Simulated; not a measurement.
## Run report: NiSi, single-point calculation (part 1 of 2)

System: NiSi (slab, 16 atoms in the cell).
Method: DFT PBEsol, scalar-relativistic, plane waves, PAW, no spin polarisation.

The structure derives from an entry of the Crystallography Open Database. It belongs to a series of runs on one base structure; here: (0 0 1) slab cut from the bulk. Figures and captions count atoms from 1; the log counts them from 0 in places.

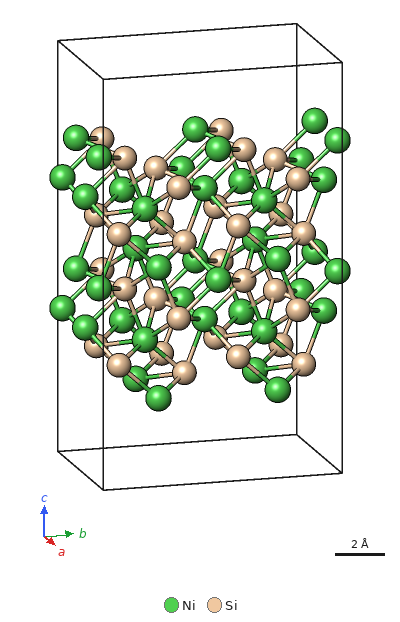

*The structure (ball-and-stick view of the 2 × 2 repeat of the cell, with the vacuum cut short, seen slightly off an axis). An atom can appear more than once, as a periodic image.*

Key numbers:

```json
{"quantity": "outcome", "value": "converged"}
{"quantity": "electrons treated", "value": "176"}
{"quantity": "free energy", "value": "−51414.9833 eV"}
{"quantity": "work function, top face", "value": "4.17 eV"}
{"quantity": "work function, bottom face", "value": "4.17 eV"}
{"quantity": "Fermi energy", "value": "4.244 eV"}
{"quantity": "gap on the k-point mesh", "value": "none (metallic)"}
{"quantity": "work function (upper face)", "value": "4.17 eV"}
{"quantity": "largest force (length of the vector)", "value": "1.458 eV/Å"}
{"quantity": "hardware", "value": "2 threads of Intel Xeon (Granite Rapids), 32 GiB of memory available, shared host"}
{"quantity": "wall time", "value": "49 s (CPU time 97 s)"}
{"quantity": "peak memory", "value": "1.3 GiB"}
```

Remarks:

Warnings of the run: the exchange-correlation potential is rough where the density is thin. The run has no spin polarisation, so a magnetic state may lie lower.

Input:
```yaml
crystal:
  lattice:
    - [3.3577714519, 0.0, 0.0]
    - [0.0, 5.0878282958, 0.0]
    - [0.0, 0.0, 25.3634253977]
  atoms:
    - { symbol: Ni, position: [0.75, 0.509300731, 0.2957013843] }
    - { symbol: Si, position: [0.25, 0.8214276642, 0.3176769656] }
    - { symbol: Si, position: [0.75, 0.1785723358, 0.3554056243] }
    - { symbol: Ni, position: [0.25, 0.490699269, 0.3773812057] }
    - { symbol: Ni, position: [0.25, 0.990699269, 0.4046738543] }
    - { symbol: Si, position: [0.75, 0.6785723358, 0.4266494356] }
    - { symbol: Si, position: [0.25, 0.3214276642, 0.4643780944] }
    - { symbol: Ni, position: [0.75, 0.009300731, 0.4863536757] }
    - { symbol: Ni, position: [0.75, 0.509300731, 0.5136463243] }
    - { symbol: Si, position: [0.25, 0.8214276642, 0.5356219056] }
    - { symbol: Si, position: [0.75, 0.1785723358, 0.5733505644] }
    - { symbol: Ni, position: [0.25, 0.490699269, 0.5953261457] }
    - { symbol: Ni, position: [0.25, 0.990699269, 0.6226187943] }
    - { symbol: Si, position: [0.75, 0.6785723358, 0.6445943757] }
    - { symbol: Si, position: [0.25, 0.3214276642, 0.6823230344] }
    - { symbol: Ni, position: [0.75, 0.009300731, 0.7042986157] }
basis:
  ecutwfc: 420
kpoints:
  mp_grid: { grid: [10, 7, 1] }
hamiltonian:
  xc: pbesol
scf:
  occupations: { method: gaussian, width: 0.1 }
output:
  forces: true
  stress: true
  eigenvalues: true
  write_density: true
  write_potential: true
  elf: true
  volumetric_format: npy
efield:
  axis: 3
  dipole_correction: true
  ramp_width: 0.04
```

Run as:
```bash
dft run input.yaml --threads 2 --pin off --max-ram 5120MiB --backend cpu --events-out ev --progress --plain --runs-dir out
```

What the program printed:
```
Engine: dft, x86_64-unknown-linux-gnu
Pseudopotentials: kind: paw
Pseudopotential: Ni, paw, valence charge 18, recommended cutoff 420 eV (normal), Ni.paw
Pseudopotential: Si, paw, valence charge 4, recommended cutoff 420 eV (normal), Si.paw
Functional definition: PBEsol
  exchange = pbesol_x
  correlation = pbesol_c
Crystal: 16 atoms, lattice volume = 433.303 Å³
Basis set: ecut = 420 eV, 8471 PW (Γ), exchange–correlation on 48×72×360 points (8 copies of the dense FFT grid, shifted against one another)
Bands: 106, of which v1, the nominal top of the filled ones, is band 88 counted from 1 (87 counted from 0)
Symmetry: 2 space group operations
k-points: 24 of 70 (time reversal used)
Non-local potential: Ni, projectors of the file, l = 0: 3, l = 1: 2, l = 2: 3, l = 3: 1
Non-local potential: Si, projectors of the file, l = 0: 2, l = 1: 2, l = 2: 2
PAW form: soft (Blöchl's): semilocal exchange-correlation on the pseudo side does not see the compensation charge
PAW frozen core: Ni, regenerated for the run's functional, and the local potential with it (the file was generated under x = pbe(κ = 0.804, μ = 0.2195149727645171), c = pbe(β = 0.06672455060314922))
PAW frozen core: Si, regenerated for the run's functional, and the local potential with it (the file was generated under x = pbe(κ = 0.804, μ = 0.2195149727645171), c = pbe(β = 0.06672455060314922))
PAW one-centre angular grid: Ni, 590 points (default); XC on 64 Gauss nodes
PAW one-centre angular grid: Si, 110 points (default); XC on 64 Gauss nodes
Initial density: superposition of atomic densities (neutral atoms: chi_scale 0, normalization atom), corrected by the library's trained network
Initial wavefunctions: pseudopotential atomic-orbital guess
Functional: x = pbesol(κ = 0.804, μ = 0.12345679012345678), c = pbesol(β = 0.046)
SCF iter   1: F=—  HF=-51415.024024 eV  |F-HF|=—  |Δ(HF+E_count)|=         —  Δρ=1.01e-2  dr2=2.95e-1  ethr=1.77e-3  p=0.000 e·Å  D=1.97e-13 V/Å  ΔV_dip=-0.00 eV  dr2_dipole=1.86e-7  V_vac-E_F(+/−)=4.16/4.16 eV  ⟨swp⟩=8.1  Hψ=12016  notcnv=0  defer=31
efield: sawtooth ramp at fractional position 0.9800 (placed from the atoms, in the widest stretch of the axis that holds none; the zero of the levels goes with the place), width 0.0400; the density the first Hamiltonian is built on has a dipole p = 0.000 e·Å; the dipole correction subtracts the counter field D = 1.97e-13 V/Å, which shifts the + side's vacuum level by -0.00 eV against the − side's; the planar-averaged density in the ramp window peaks in size at 1.4e-5 e/Å³
preconditioner: auto → LDOS  [metal: Δε(μ)=0.026 eV  Ē_g=6.360 eV  σ=0.100 eV  W_gap=0.15  n_scr=94 (ndim 8)  ℏωp=18.9 eV  f_vac=0.494  D(μ)=7.42/eV (n_scr^D=36)  β→1.0]
SCF iter   2: F=—  HF=-51415.107656 eV  |F-HF|=—  |Δ(HF+E_count)|=   8.36e-2  Δρ=1.78e-2  dr2=8.31e-1  ethr=1.68e-4  p=-0.000 e·Å  D=-1.28e-5 V/Å  ΔV_dip=0.00 eV  dr2_dipole=6.92e-8  V_vac-E_F(+/−)=4.16/4.16 eV  ⟨swp⟩=2.1  Hψ=5292  notcnv=0  defer=229
SCF iter   3: F=—  HF=-51414.995805 eV  |F-HF|=—  |Δ(HF+E_count)|=   1.12e-1  Δρ=5.88e-3  dr2=9.72e-2  ethr=1.68e-4  p=-0.000 e·Å  D=-7.49e-6 V/Å  ΔV_dip=0.00 eV  dr2_dipole=6.06e-9  V_vac-E_F(+/−)=4.16/4.16 eV  ⟨swp⟩=2.5  Hψ=4617  notcnv=0  defer=229
SCF iter   4: F=—  HF=-51414.984214 eV  |F-HF|=—  |Δ(HF+E_count)|=   1.16e-2  Δρ=1.80e-3  dr2=9.52e-3  ethr=5.52e-5  p=-0.000 e·Å  D=-2.65e-6 V/Å  ΔV_dip=0.00 eV  dr2_dipole=6.79e-8  V_vac-E_F(+/−)=4.17/4.17 eV  ⟨swp⟩=1.8  Hψ=3746  notcnv=0  defer=229
SCF iter   5: F=—  HF=-51414.983190 eV  |F-HF|=—  |Δ(HF+E_count)|=   1.02e-3  Δρ=3.43e-4  dr2=5.61e-4  ethr=5.41e-6  p=-0.000 e·Å  D=-1.86e-6 V/Å  ΔV_dip=0.00 eV  dr2_dipole=1.96e-8  V_vac-E_F(+/−)=4.17/4.17 eV  ⟨swp⟩=2.2  Hψ=3508  notcnv=0  defer=229
SCF iter   6: F=—  HF=-51414.983237 eV  |F-HF|=—  |Δ(HF+E_count)|=   4.68e-5  Δρ=1.55e-4  dr2=1.10e-4  ethr=3.19e-7  p=-0.000 e·Å  D=-5.86e-7 V/Å  ΔV_dip=0.00 eV  dr2_dipole=6.36e-9  V_vac-E_F(+/−)=4.17/4.17 eV  ⟨swp⟩=2.4  Hψ=4333  notcnv=0  defer=229
SCF iter   7: F=—  HF=-51414.983244 eV  |F-HF|=—  |Δ(HF+E_count)|=   7.24e-6  Δρ=7.15e-5  dr2=2.64e-5  ethr=6.25e-8  p=-0.000 e·Å  D=-5.43e-7 V/Å  ΔV_dip=0.00 eV  dr2_dipole=8.78e-11  V_vac-E_F(+/−)=4.17/4.17 eV  ⟨swp⟩=2.0  Hψ=3427  notcnv=0  defer=229
SCF iter   8: F=—  HF=-51414.983293 eV  |F-HF|=—  |Δ(HF+E_count)|=   4.89e-5  Δρ=3.60e-5  dr2=5.09e-6  ethr=1.50e-8  p=0.000 e·Å  D=7.52e-8 V/Å  ΔV_dip=-0.00 eV  dr2_dipole=3.06e-12  V_vac-E_F(+/−)=4.17/4.17 eV  ⟨swp⟩=2.0  Hψ=3312  notcnv=0  defer=229
SCF iter   9: F=—  HF=-51414.983297 eV  |F-HF|=—  |Δ(HF+E_count)|=   3.88e-6  Δρ=1.00e-5  dr2=5.87e-7  ethr=2.89e-9  p=-0.000 e·Å  D=-7.95e-8 V/Å  ΔV_dip=0.00 eV  dr2_dipole=1.23e-11  V_vac-E_F(+/−)=4.17/4.17 eV  ⟨swp⟩=2.0  Hψ=3474  notcnv=0  defer=229
SCF iter  10: F=—  HF=-51414.983297 eV  |F-HF|=—  |Δ(HF+E_count)|=   4.11e-7  Δρ=1.13e-5  dr2=4.07e-7  ethr=3.33e-10  p=0.000 e·Å  D=2.20e-7 V/Å  ΔV_dip=-0.00 eV  dr2_dipole=2.25e-10  V_vac-E_F(+/−)=4.17/4.17 eV  ⟨swp⟩=2.0  Hψ=3666  notcnv=0  defer=229
SCF iter  11: F=-51414.983298 eV  HF=-51414.983297 eV  |F-HF|=1.64e-7  |Δ(HF+E_count)|=   1.19e-7  Δρ=3.80e-6  dr2=5.35e-8  ethr=5.68e-11  p=-0.000 e·Å  D=-7.02e-8 V/Å  ΔV_dip=0.00 eV  dr2_dipole=1.28e-11  V_vac-E_F(+/−)=4.17/4.17 eV  ⟨swp⟩=20.4  Hψ=24479  notcnv=0
SCF 1 converged in 11 iterations: F = -51414.983298 eV  dr2 = 5.35e-8
  greatest PAW one-centre occupation: 1.002 electrons in one spin orbital (limit 2), on the Ni atom at site 0 (counted from 0), in its partial waves of l = 1
```

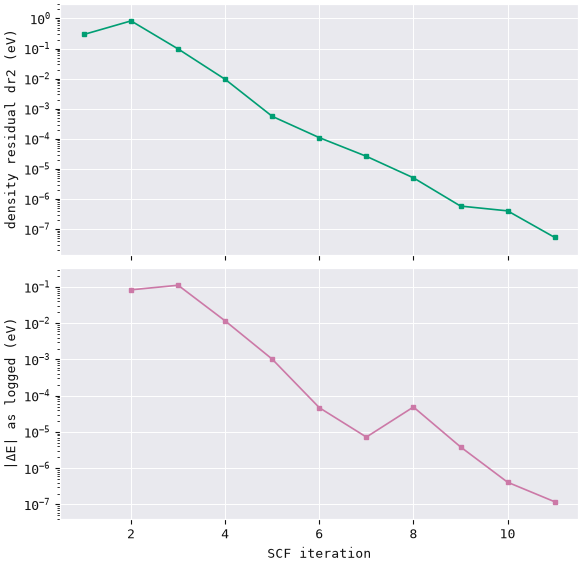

*Convergence of the self-consistent field: density residual dr2 and size of the energy change against the SCF iteration.*

The residual comes down, with one marked jump up, by a factor of about 3, at step 2.

```
WARN: The output density's exchange-correlation potential varies sharply where the density is thin. Do not read a vacuum level from v_tot or v_xc, or from such a field of the output density. On a cell that repeats whose density bears no net charge and no dipole along the vacuum's axis use v_es (v_loc + v_h of the components); under efield.dipole_correction with no amplitude use v_es + v_field, which holds any external_charges[].barrier, or the levels of the report's work_function block, which leave it out; under a non-zero efield.amplitude the vacuum is tilted and has no level; on a cell that repeats and bears such a dipole with no correction it is tilted too, and efield.dipole_correction with no amplitude gives each side of its ramp a level where efield: is served; in a cell that repeats whose density bears a net charge (total_charge, or a fill off its count) it is curved and has none; of a slab under crystal.periodic whose density bears no net charge use v_es, which has a level on each side, short of where the two are joined; of another it falls or rises all the way out and has none; of a slab beside external_charges read slab_vacuum_level instead, which it has where they leave it neutral. The grid or the basis barely resolves most such structure, and the values can differ between equally converged runs; as a rule a tighter scf.convergence.dr2_threshold does not remove it. Where the density itself ripples (under the LDA too) a higher basis.ecutwfc lessens it. The files hold the spikes' plane waves up to the density's cutoff. Files: v_tot_of_output_density and the like, and their columns of v_z.tsv (output.write_potential); v_xc_of_output_density and the like, and their columns of v_comp_z.tsv (output.write_potential_components). Measured: with its Gaussian average of σ = 0.25 Å subtracted twice, the exchange-correlation potential is over 0.1 eV at 12 of the grid points where the equally averaged density (valence and model cores) is under 1e-3 e/Å³, and 0.127 eV at the most among them, at an averaged density of 1.4e-8 e/Å³. The input density's (outcome.potential() and, of a run that writes arrays, v_tot and v_xc) is over 0.1 eV, so measured, at 1056 points of its own thin density, 0.197 eV at the most. See output.write_potential in the manual, Limitations
SCF converged after 11 iterations
Free energy (F): -51414.983298 eV
Harris-Foulkes:  -51414.983297 eV  (|F-HF|=1.64e-7)
Internal energy: -51414.948312 eV  (E = F + TS)
E sigma→0 (E₀):  -51414.965805 eV
Entropy (-TS):   -0.034986 eV (-2.187 meV/atom)
Fermi energy:    4.243754 eV
Dipole field:    D = -0.000003 V/Å  (p = -0.000008 e·Å, saw-weighted, corrected)
Work function:   Φ+ = 4.1717 eV   Φ− = 4.1716 eV
Levels:          The Fermi level and band energies are counted from a zero that moves with the ramp; work functions are not
--- Per-component energies (eV) ---
  E_band       = -4397.093780
  E_kinetic    = 2618.176821
  E_local      = -251563.539917  (includes V_loc(G=0)·N_el)
  E_nonlocal   = 5303.846782
  E_hartree    = 122371.028909
  E_xc         = -1123.366772
  E_vxc        = -1262.419473  (∫ρ·V_xc dr)
  E_paw        = -16764.230076  (= ΣΔE_a)
  E_vpaw       = -4235.255078  (= ΣTr[D̂ρ^β])
  E_aug_tail   = 0.004214  (compensation charges beyond the density's cutoff)
  E_efield     = 0.000000  (sawtooth field / dipole correction)
  E_vefield    = 0.000000  (∫n·V_field dr)
  E_ewald      = 87741.300931
  E_core_change = 1.830796  (= ΣΔE_core)
  E_smearing   = -0.034986  (= −TS)
  E_closure    = 0.000000  (closes the sum)
  Σ components = -51414.983298   (vs F -51414.983298, Δ=0.00e0)
--- Forces (eV/Å), atoms counted from 1 ---
  atom   1  Ni     0.00000000     0.68267125     1.28855291
  atom   2  Si    -0.00000000    -0.36340306    -0.44575468
  atom   3  Si    -0.00000000     0.09429843    -0.55572051
  atom   4  Ni     0.00000000    -0.25199488    -0.17604006
  atom   5  Ni     0.00000000    -0.08308435    -0.01646066
  atom   6  Si    -0.00000000    -0.00962997    -0.01680889
  atom   7  Si     0.00000000    -0.05689403    -0.02570140
  atom   8  Ni     0.00000000    -0.01193358     0.08767984
  atom   9  Ni    -0.00000000    -0.01193277    -0.08768692
  atom  10  Si     0.00000000    -0.05689487     0.02570093
  atom  11  Si    -0.00000000    -0.00962905     0.01680946
  atom  12  Ni     0.00000000    -0.08308218     0.01645067
  atom  13  Ni     0.00000000    -0.25201165     0.17603752
  atom  14  Si     0.00000000     0.09429588     0.55571860
  atom  15  Si     0.00000000    -0.36339311     0.44575796
  atom  16  Ni    -0.00000000     0.68265908    -1.28851369
  max |Σ_I F_I| component: 4.11e-5 eV/Å
```
